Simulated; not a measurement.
**Energy of NiPt along an even scaling of the cell**

System: NiPt (2 atoms in the cell).
Method: Kohn-Sham DFT of a periodic cell, PBEsol, built-in PAW, spin-polarised.

The 7 runs differ only in the geometry, by an even scaling of the cell at fixed fractional positions. The structure derives from a Materials Project entry.

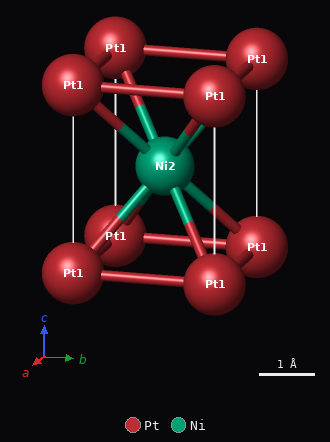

Figure 1. The structure of run 4 (ball-and-stick view of the cell of the calculation, seen slightly off an axis; atoms are numbered from 1 in the order of the input).

## Input of run 4
```yaml
crystal:
  lattice:
    - [2.7099397941, 0.0, 0.0]
    - [0.0, 2.7099397941, 0.0]
    - [0.0, 0.0, 3.57832]
  atoms:
    - { symbol: Pt, position: [0.0, 0.0, 0.0] }
    - { symbol: Ni, position: [0.5, 0.5, 0.5], spin: 1.0 }
hamiltonian:
  xc: pbesol
  pseudopotentials: { kind: paw }
magnetization:
  spin_polarized: true
kpoints:
  mp_grid: { grid: [10, 10, 8] }
scf:
  occupations: { method: fermi_dirac, width: 0.05 }
output:
  forces: true
  stress: true
  eigenvalues: true
```

Command:
```bash
dft run input.yaml --threads 2 --pin off --max-ram 5632MiB --backend cpu --events-out ev --progress --plain --runs-dir out
```

Run 2 differs from it as follows:
```diff
-    - [2.7099397941, 0.0, 0.0]
-    - [0.0, 2.7099397941, 0.0]
-    - [0.0, 0.0, 3.57832]
+    - [2.6733144964, 0.0, 0.0]
+    - [0.0, 2.6733144964, 0.0]
+    - [0.0, 0.0, 3.5299583959]
```

## Results, with one run withheld

```tsv
run	volume per atom (Å³)	free energy per atom, from the lowest run given (meV)	pressure (GPa)
1	12.351	16.10	10.83
2	12.614	?	?
3	12.876	0.00	−0.59
4	13.139	4.98	−5.39
5	13.402	17.37	−9.63
6	13.665	36.29	−13.37
7	13.928	60.97	−16.65
```

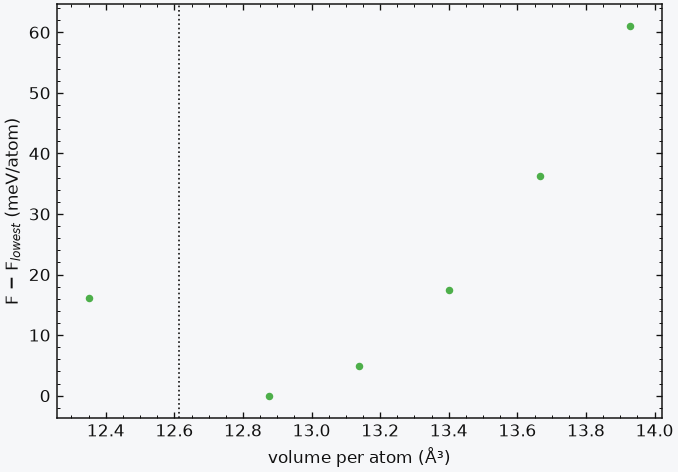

Figure 2. Free energy per atom of the runs given; the dotted line marks run 2.

What should run 2 give?

A cubic polynomial in V^(−2/3) (the Birch–Murnaghan form), fitted to the 6 runs given, misses them by at most 0.01 meV per atom. With x = V^(−2/3) − 0.17895 Å⁻², it reads F = 7.6396 − 4546.4 x + 6.6444e+05 x² + 1.8844e+06 x³ (meV per atom). At run 2 it gives 3.33 meV per atom, and the run itself gives 3.37. The slope of the fit gives a pressure −dF/dV of 4.79 GPa there, and the run prints 4.81 GPa. The fit has its minimum at 12.845 Å³ per atom, where V d²F/dV² gives 252 GPa. Cell shape and fractional positions are held, so this is the stiffness under even scaling; the relaxed bulk modulus wasn't computed.

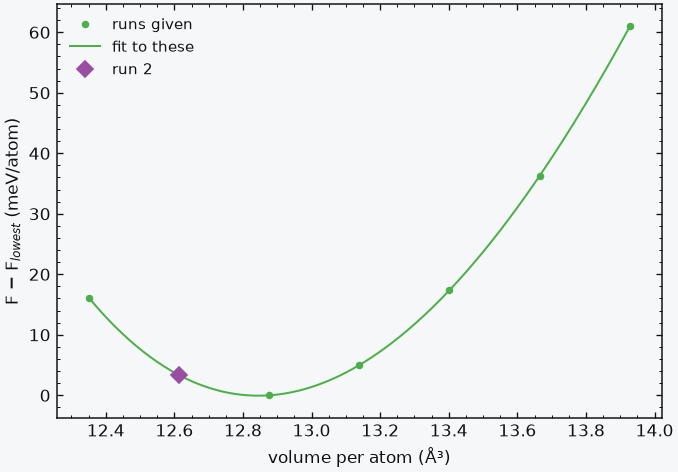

Figure 3. The fit and the withheld run.

## Output, shortened to warnings, some set-up lines, iterations and results (run 2)
```
Basis set: ecut = 420 eV, 503 PW (Γ), exchange–correlation on 36×36×48 points (8 copies of the dense FFT grid, shifted against one another)
Symmetry: 16 space group operations
k-points: 105 of 800
Initial density: superposition of atomic densities (chi_scale 0.1, normalization cell)
[...]
SCF iter   1: F=—  HF=-18188.223666 eV  |F-HF|=—  |Δ(HF+E_count)|=         —  Δρ=8.99e-2 (↑6.61e-2 ↓8.99e-2)  dr2=4.95e0  dr2_m=5.93e-1  M=0.526 μB ∫|m|=0.542 μB  β_m=0.30  …
SCF iter   2: F=—  HF=-18188.426656 eV  |F-HF|=—  |Δ(HF+E_count)|=   2.03e-1  Δρ=6.20e-2 (↑3.91e-2 ↓6.20e-2)  dr2=2.16e0  dr2_m=2.72e-1  M=0.560 μB ∫|m|=0.582 μB  β_m=0.57  …
SCF iter   3: F=—  HF=-18189.056466 eV  |F-HF|=—  |Δ(HF+E_count)|=   6.30e-1  Δρ=5.78e-2 (↑1.94e-2 ↓5.78e-2)  dr2=5.43e-1  dr2_m=2.71e-1  M=1.043 μB ∫|m|=1.085 μB  β_m=0.46  …
SCF iter   4: F=—  HF=-18188.940764 eV  |F-HF|=—  |Δ(HF+E_count)|=   1.16e-1  Δρ=1.92e-2 (↑1.92e-2 ↓5.75e-3)  dr2=4.67e-2  dr2_m=2.91e-2  M=0.893 μB ∫|m|=0.932 μB  β_m=0.49  …
SCF iter   5: F=—  HF=-18188.969814 eV  |F-HF|=—  |Δ(HF+E_count)|=   2.90e-2  Δρ=2.08e-2 (↑1.09e-2 ↓2.08e-2)  dr2=7.65e-2  dr2_m=4.77e-2  M=1.052 μB ∫|m|=1.104 μB  β_m=0.49  …
[... 5 lines ...]
SCF iter  11: F=—  HF=-18188.962312 eV  |F-HF|=—  |Δ(HF+E_count)|=   1.25e-4  Δρ=2.52e-4 (↑4.71e-5 ↓2.52e-4)  dr2=1.42e-5  dr2_m=4.34e-6  M=1.033 μB ∫|m|=1.101 μB  β_m=0.69  …
SCF iter  12: F=—  HF=-18188.962319 eV  |F-HF|=—  |Δ(HF+E_count)|=   7.10e-6  Δρ=2.75e-5 (↑2.75e-5 ↓2.08e-5)  dr2=2.84e-8  dr2_m=1.27e-7  M=1.033 μB ∫|m|=1.101 μB  β_m=0.76  …
SCF iter  13: F=—  HF=-18188.962319 eV  |F-HF|=—  |Δ(HF+E_count)|=   9.53e-8  Δρ=8.91e-6 (↑4.45e-6 ↓8.91e-6)  dr2=3.68e-8  dr2_m=1.71e-9  M=1.033 μB ∫|m|=1.100 μB  β_m=0.71  …
SCF iter  14: F=-18188.962319 eV  HF=-18188.962319 eV  |F-HF|=2.04e-9  |Δ(HF+E_count)|=   3.77e-9  Δρ=2.36e-6 (↑1.34e-6 ↓2.36e-6)  dr2=2.54e-9  dr2_m=1.85e-10  M=1.033 μB …
SCF 1 converged in 14 iterations: F = -18188.962319 eV  dr2 = 2.54e-9
SCF converged after 14 iterations
Magnetization: 1.0328 μB (18.5164 up, 17.4836 down)
Absolute magnetization: 1.1009 μB (∫|ρ↑−ρ↓|, with the PAW one-centre terms)
Spin contamination: 0.0082 ħ² per cell (⟨S²⟩ above its minimum at these occupations)
Per-site moments (μB) at R_I (Å): [(0.3445141747004634, 1.0668095996238445), (0.7125794213413639, 1.0668095996238445)]
Free energy (F): -18188.962319 eV
Harris-Foulkes:  -18188.962319 eV  (|F-HF|=2.04e-9)
Internal energy: -18188.937069 eV  (E = F + TS)
E sigma→0 (E₀):  -18188.949694 eV
Entropy (-TS):   -0.025250 eV (-12.625 meV/atom)
Fermi energy:    21.803472 eV
--- Per-component energies (eV) ---
  E_band       = -377.068108
  E_kinetic    = 922.172786
  E_local      = -4901.014643  (includes V_loc(G=0)·N_el)
  E_nonlocal   = 840.920662
  E_hartree    = 1995.250575
  E_xc         = -345.748911
  E_vxc        = -412.969397  (∫ρ·V_xc dr)
  E_paw        = -10912.446345  (= ΣΔE_a)
  E_vpaw       = -816.676902  (= ΣTr[D̂ρ^β])
  E_aug_tail   = 0.000666  (compensation charges beyond the density's cutoff)
  E_ewald      = -5788.556129
  E_core_change = 0.484270  (= ΣΔE_core)
  E_smearing   = -0.025250  (= −TS)
  E_closure    = 0.000000  (closes the sum)
  Σ components = -18188.962319   (vs F -18188.962319, Δ=0.00e0)
--- Forces (eV/Å), atoms counted from 1 ---
  atom   1  Pt     0.00000000    -0.00000000     0.00000000
  atom   2  Ni     0.00000000     0.00000000     0.00000000
  max |Σ_I F_I| component: 1.14e-28 eV/Å
--- Stress (GPa, compression-positive) ---
        4.897599       0.000000       0.000000
        0.000000       4.897599       0.000000
        0.000000       0.000000       4.622268
  P = ⅓ Tr σ = 4.8058 GPa (48.058 kbar)
```

Notes: Spin–orbit coupling is left out, which matters for Pt.
